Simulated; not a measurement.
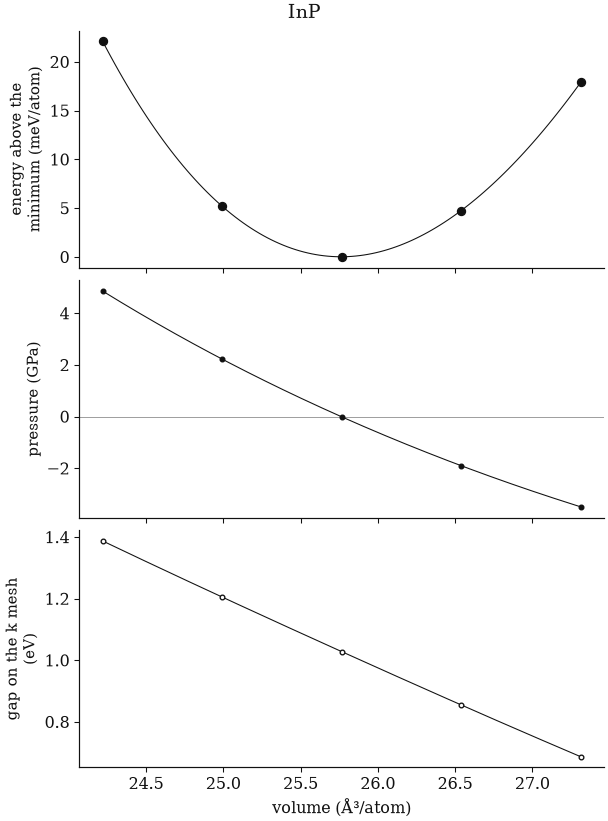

The figure shows the energy above the minimum, pressure and gap on the k mesh against volume for InP, space group F-43m (No. 216).

Cell as given: a = 4.177 Å, b = 4.177 Å, c = 4.177 Å, α = 60.00°, β = 60.00°, γ = 60.00°; 2 atoms.

How it was computed, with an electronic-structure code: third-order Birch-Murnaghan fit to density functional energies at scaled volumes of the given relaxed cell, shape and atoms relaxed at each volume (as far as symmetry leaves them free); energies count from the fitted minimum; plane waves with PAW datasets, Γ-centred k mesh. Level: r2SCAN, no spin polarisation.

| setting | value |
| --- | --- |
| wave cutoff | 500 eV |
| k mesh | 8×8×8 |
| occupations | Gaussian |
| smearing width | 0.02 eV |

The numbers behind the figure:

```json
{"volume (Å³/atom)": "24.220", "energy above the minimum (meV/atom)": "22.1", "pressure (GPa)": "4.85", "gap on the k mesh (eV)": "1.387"}
{"volume (Å³/atom)": "24.993", "energy above the minimum (meV/atom)": "5.2", "pressure (GPa)": "2.22", "gap on the k mesh (eV)": "1.205"}
{"volume (Å³/atom)": "25.766", "energy above the minimum (meV/atom)": "0.0", "pressure (GPa)": "-0.01", "gap on the k mesh (eV)": "1.028"}
{"volume (Å³/atom)": "26.539", "energy above the minimum (meV/atom)": "4.7", "pressure (GPa)": "-1.90", "gap on the k mesh (eV)": "0.855"}
{"volume (Å³/atom)": "27.312", "energy above the minimum (meV/atom)": "17.9", "pressure (GPa)": "-3.49", "gap on the k mesh (eV)": "0.687"}
```

Note: a crossing between the sampled k points may be missed.

Wall time of the runs with 2 atoms in the input, where recorded: r2SCAN single point (4 runs), 4.9 to 6.1 s each; r2SCAN cell relaxation, 23 s. They ran on one thread of Arm Neoverse V2. Launch command: `dft run input.yaml --threads 1 --pin off --max-ram 2560MiB --backend cpu --events-out ev --progress --plain --runs-dir out`. Each time covers all that its run computed. The hosts were shared, so the times are rough. The program was a development build.
